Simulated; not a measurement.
System: Al, space group Fm-3m (No. 225).

The given structure:
```yaml
crystal:
  lattice:
    - [0.00000, 2.02398, 2.02398]
    - [2.02398, 0.00000, 2.02398]
    - [2.02398, 2.02398, 0.00000]
  atoms:
    - { symbol: Al, position: [0.00000, 0.00000, 0.00000] }
```

Calculation: deformation of a crystal at fixed volume, lengths along the axis scaled against those across it, fractional coordinates fixed, by plane-wave density functional theory with PAW datasets, free energies less that of the undisturbed cell, pressure positive in compression; scalar-relativistic. Level: PBEsol with D3(BJ), no spin polarisation.

- wave cutoff: 420 eV
- k mesh: 22×22×22
- occupations: Gaussian
- smearing width: 0.15 eV
- k shift: (0, 0, 0) (mesh steps)
- start: as given
- path: tetragonal
- axis direction: (0, 0, 1) (Cartesian unit vector)

What does the calculation give for the energy change and pressure against relative axial ratio? The relative axial ratio takes the values 0.650, 0.707, 0.780, 0.850, 0.920, 0.960, 1.000, 1.050, 1.100, 1.200, 1.300, 1.414, 1.500.

The energy change is 89 meV/atom at relative axial ratio 0.650 and 424 meV/atom at 1.500; the lowest computed point is at relative axial ratio 1.000 (0 meV/atom); the curve passes over a maximum at 0.707 (96 meV/atom) and turns down again towards the edge of the range. The pressure goes from −3.2 GPa at relative axial ratio 0.650 to 7.7 GPa at 1.500, not monotonically, with a low of −5.0 GPa at 1.000, and changes sign near 1.29.

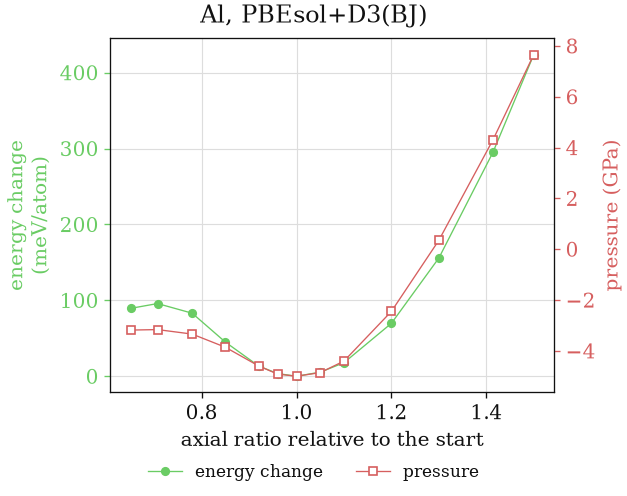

Limits of the calculation: reference crystal is not relaxed.

Run times: 11 of the runs behind this (PBEsol+D3(BJ) single point) took 2.1 to 7.3 s of wall time each (median 5.4 s), on one thread of Arm Neoverse V1. Launch command: `dft run input.yaml --threads 1 --pin off --max-ram 2560MiB --backend cpu --events-out ev --progress --plain --runs-dir out`. The hosts were shared, and the program was a development build.
